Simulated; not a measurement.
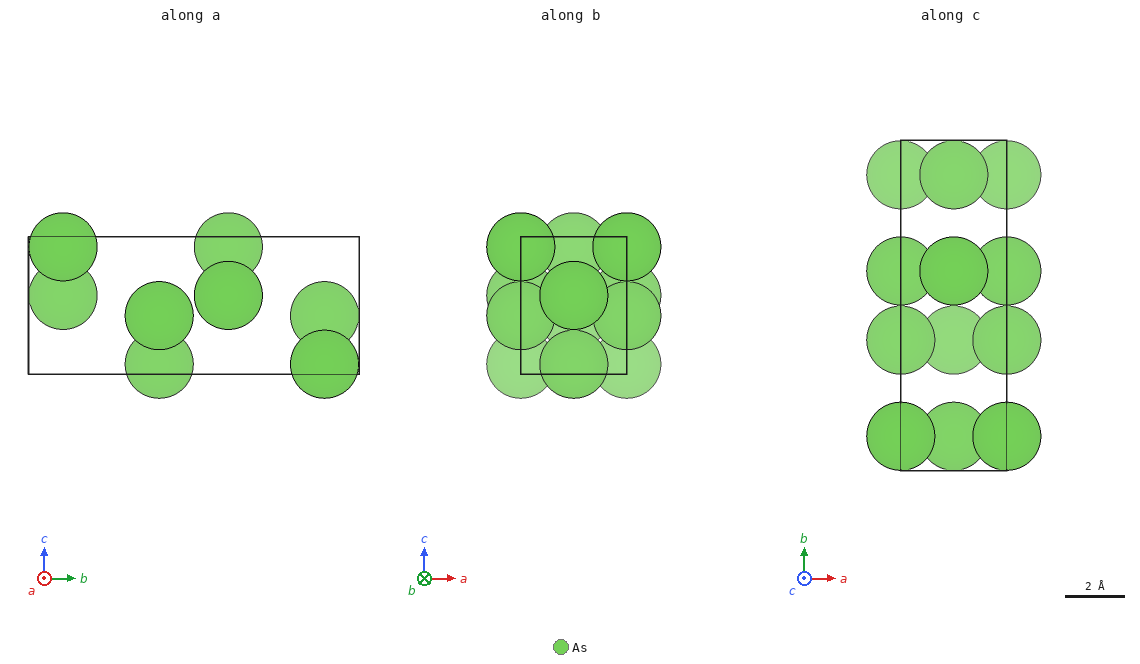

A space-filling rendering, viewed along the a axis, along the b axis and along the c axis. The edges of the conventional unit cell are marked.

### How many atoms make up the cell?

8 (arsenic), counting shared atoms by their share.

### To which lattice type does it belong?

Base-centred orthorhombic.

### Which space group does it belong to?

Cmce (No. 64), with As on 8f.

Its origin is a structure listed in the Materials Project. Earlier steps of the study may have refined or changed the cell and positions. A calculation with the program used it as input.

The run behind this (4 atoms in its input) took 86 s (wall time) on one thread (processor not recorded). The program was a development build.
